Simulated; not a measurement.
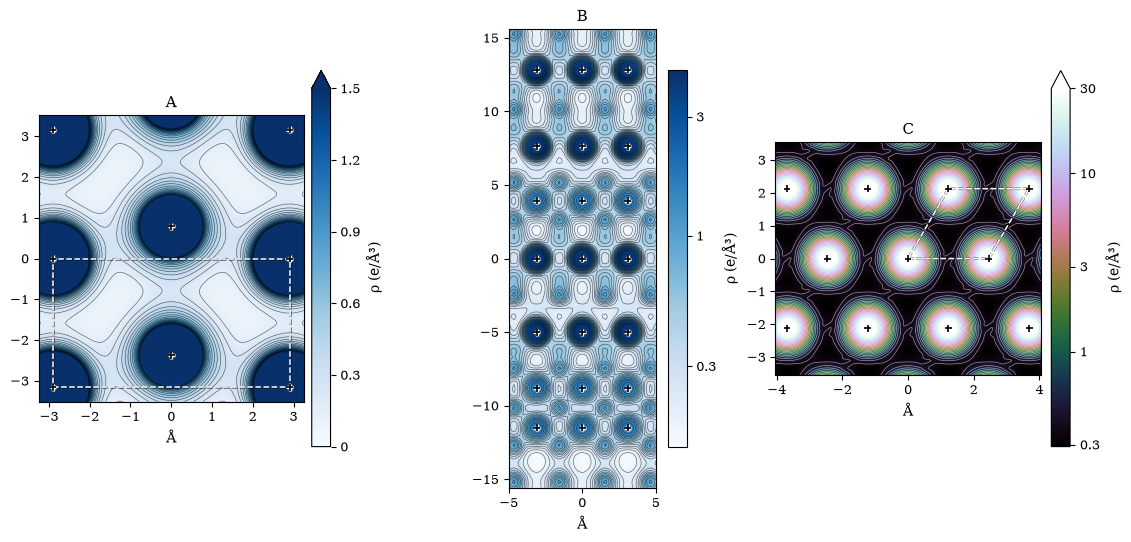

The valence pseudo-density of 3 systems, each on a plane through atoms (crosses mark nuclei in the plane).

Computed with DFT PBEsol, scalar-relativistic, plane waves, PAW.

System 1: HgTe, the (010) plane of the conventional cell. Space group I-4m2; a cell that goes back to a database of computed crystals (as listed there, or changed since), not necessarily the ambient phase.

```
CELL_PARAMETERS angstrom
5.80395 0.00000 0.00000
0.00000 -5.80395 0.00000
0.00000 0.00000 -3.16149
ATOMIC_POSITIONS crystal
Hg 0.00000 0.50000 0.25000
Hg 0.50000 0.00000 0.75000
Te 0.50000 0.50000 0.50000
Te 0.00000 0.00000 0.00000
```

System 2: Ta4C3, the (010) plane of the conventional cell. Space group R3m; a cell that goes back to a database of computed crystals (as listed there, or changed since), not necessarily the ambient phase.

System 3: Co, the (001) plane of the calculation cell. Space group P6₃/mmc; a cell that goes back to a database of computed crystals (as listed there, or changed since), not necessarily the ambient phase; spin-polarised.

```cif
data_structure
_symmetry_space_group_name_H-M 'P 1'
_symmetry_Int_Tables_number 1
_cell_length_a 2.4564
_cell_length_b 2.4564
_cell_length_c 11.9084
_cell_angle_alpha 90.000
_cell_angle_beta 90.000
_cell_angle_gamma 60.000
_cell_volume 62.23
loop_
_atom_site_label
_atom_site_type_symbol
_atom_site_fract_x
_atom_site_fract_y
_atom_site_fract_z
_atom_site_occupancy
Co1 Co 0.33333 0.33333 0.08333 1
Co2 Co 0.33333 0.33333 0.41667 1
Co3 Co 0.33333 0.33333 0.75000 1
Co4 Co 0.66667 0.66667 0.25000 1
Co5 Co 0.66667 0.66667 0.58333 1
Co6 Co 0.66667 0.66667 0.91667 1
```

> Match each panel to its system.

Panel A is system 1, HgTe: the plane holds Hg and Te. Hg–Te (3.01 Å): ρ is about 0.27 e/Å³ halfway. Panel B is system 2, Ta4C3: the plane holds Ta and C. Panel C is system 3, Co: the plane holds Co. Co–Co (2.46 Å): ρ at the midpoint is about 0.36 e/Å³.

Wall times: PBEsol single point (6 atoms), 89 s on 2 threads; PBEsol cell relaxation (2 runs, 2 to 7 atoms), 3.7 to 4 min each on 1 to 2 threads. They ran on Arm Neoverse V2 or Intel Xeon Platinum 8259CL (Skylake/Cascade Lake). Launch command of the longest: `dft run input.yaml --threads 2 --pin off --max-ram 6144MiB --backend cpu --events-out ev --progress --plain --runs-dir out`. The times give a sense of scale, and aren't a controlled comparison. The hosts were shared with other jobs. The program was a development build.
